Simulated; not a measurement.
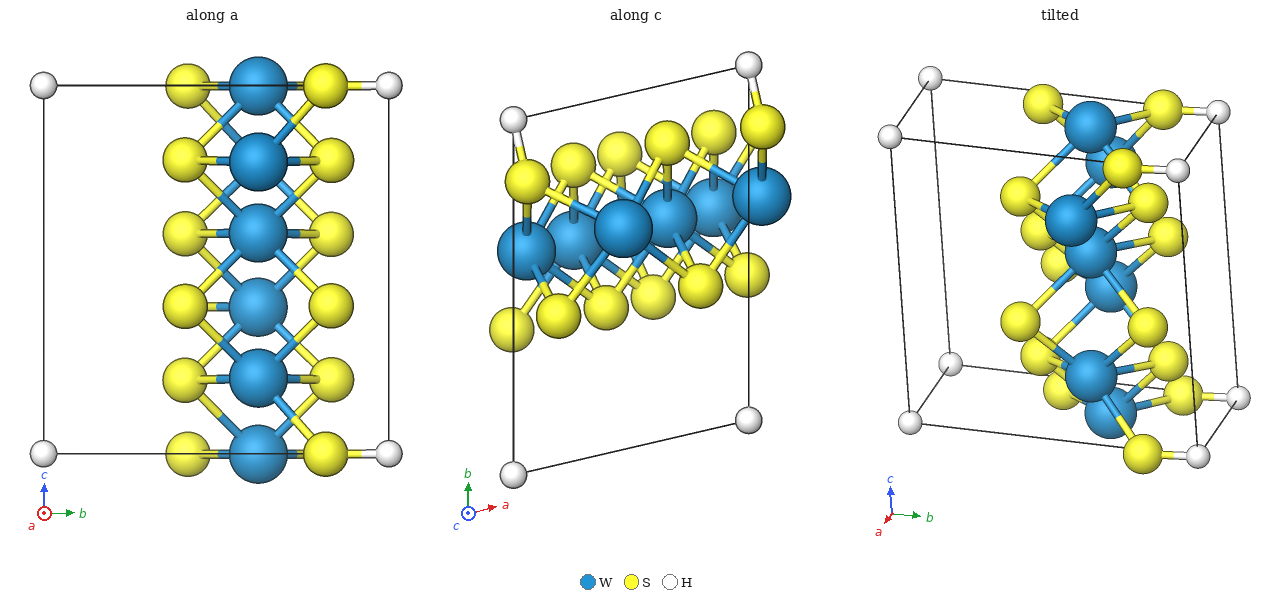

An orthographic ball-and-stick view of the structure, along the a axis, along the c axis and slightly off an axis. The parallelepiped is the simulation cell. Cell: a = 5.521 Å, b = 7.698 Å, c = 8.434 Å, α = 85.51°, β = 70.89°, γ = 76.17°.

The stoichiometry is HW₅S₁₀. No symmetry beyond translations is left (P1). Content of the cell: 1 H, 5 W, 10 S (Z = 1). W is coordinated by six S in a trigonal prismatic arrangement at about 2.4 Å. The neighbours of H is one S at about 1.4 Å. Some metal-metal contacts may not be counted. The contacts within bonding distance build HW5S10 layers parallel to (010).

The cell started as a structure listed in the Materials Project, repeated into a supercell with a point defect put in. The atoms were relaxed in a fixed cell with the program, DFT PBE, scalar-relativistic, plane waves, PAW.

Run time: a run of the PBE relaxation behind this (16 atoms in its input) took 3.5 min on 4 threads of Arm Neoverse V1, with a peak memory of 1.2 GiB. The host was shared with other jobs. The program was a development build.
